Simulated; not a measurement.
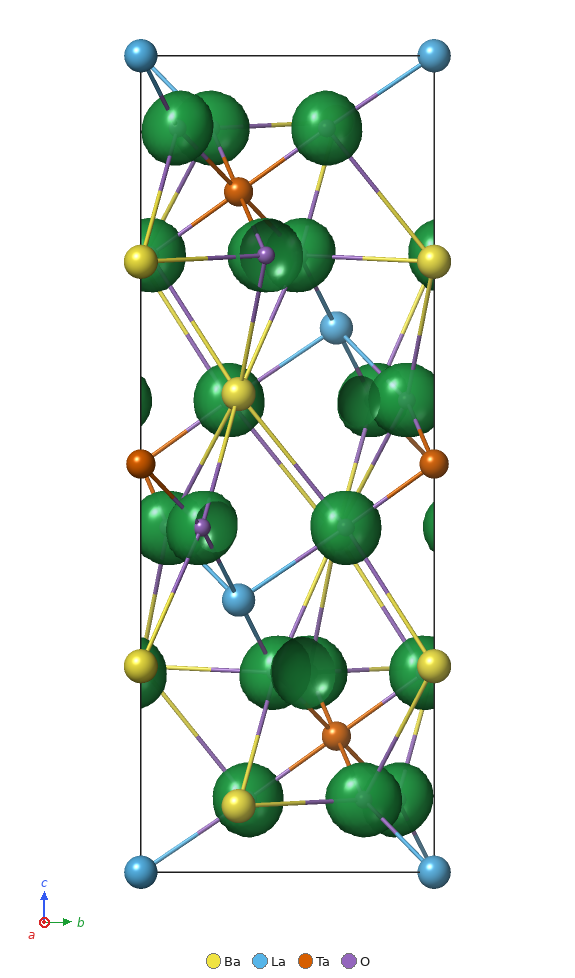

*Ba2LaTaO6. Density of the Kohn–Sham states from −0.6 to 0.0 eV about the valence-band maximum (the top of the valence band), scaled to one electron a cell: green surface at 0.03 1/Å³, in the conventional cell seen along the a axis.*

Space group R-3. Spin-orbit coupling, left out here, splits and shifts the levels of such heavy elements, by tenths of an eV up to several eV. The cell comes from a database of computed structures, not from a measurement.

The calculation used an electronic-structure code, DFT PBE, scalar-relativistic, plane waves, PAW.

Core electrons are frozen (PAW), so the fields are smoothed inside the atomic spheres.

The calculation's input:

```
crystal:
  lattice:
    - [3.1001959548, 1.7898989691, 4.9833656802]
    - [-3.1001959548, 1.7898989691, 4.9833656802]
    - [0.0, -3.5797979381, 4.9833656802]
  atoms:
    - { symbol: Ba, position: [0.747676, 0.747676, 0.747676] }
    - { symbol: Ba, position: [0.252324, 0.252324, 0.252324] }
    - { symbol: La, position: [0.0, 0.0, 0.0] }
    - { symbol: Ta, position: [0.5, 0.5, 0.5] }
    - { symbol: O, position: [0.723203, 0.214416, 0.329105] }
    - { symbol: O, position: [0.214416, 0.329105, 0.723203] }
    - { symbol: O, position: [0.329105, 0.723203, 0.214416] }
    - { symbol: O, position: [0.276797, 0.785584, 0.670895] }
    - { symbol: O, position: [0.670895, 0.276797, 0.785584] }
    - { symbol: O, position: [0.785584, 0.670895, 0.276797] }
basis:
  ecutwfc: 420
  fft_grid_basis: typed
kpoints:
  mp_grid: { grid: [6, 6, 6] }
hamiltonian:
  xc: pbe
scf:
  occupations: { method: gaussian, width: 0.05 }
  n_extra_bands: 10
output:
  forces: true
  stress: false
  eigenvalues: true
  bader: false
  write_density: false
  volumetric_format: npy
  band_densities:
    - { e_range: [-2.45, -1.84] }
    - { e_range: [1.84, 2.45] }
    - { e_range: [-5.43, -4.22] }
    - { e_range: [-4.22, -3.04] }
    - { e_range: [-5.44, -1.82] }
    - { e_range: [-12.75, -12.19] }
    - { e_range: [-14.74, -14.27] }
  dos:
    e_range: [-30, 8]
    de: 0.02
    method: { smearing: { sigma: 0.03, scheme: gaussian } }
    projected: { site_lists: { Ba: [Ba], La: [La], O: [O], Ta: [Ta] } }
checkpoint:
  read: start.run
  write: ck
  compress: false
  write_wavefunctions: false
  write_every: 100000
```

Run with:

```sh
dft run input.yaml --threads 2 --pin off --max-ram 4096MiB --backend cpu --events-out ev --progress --plain --runs-dir out
```

The picture shows the conventional cell (a = 6.20 Å, b = 6.20 Å, c = 14.95 Å, α = 90.00°, β = 90.00°, γ = 120.00°).

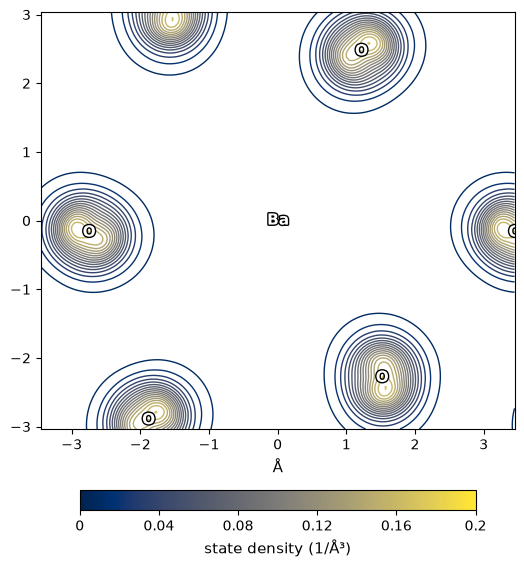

Second picture: a map on the (001) plane of the conventional cell.

**What is the character of these states?**

Projected on a minimal set of atomic orbitals (Löwdin), they are O 2p (95 %).
In space (atomic cells sized by Bader volumes) the density divides as O about 90 %, Ba little, La little and Ta little.
Little of the density lies between the atoms' surroundings.

Run time: 10 s on 2 threads of Arm Neoverse V2, with other jobs on the host, peak memory 0.64 GiB.
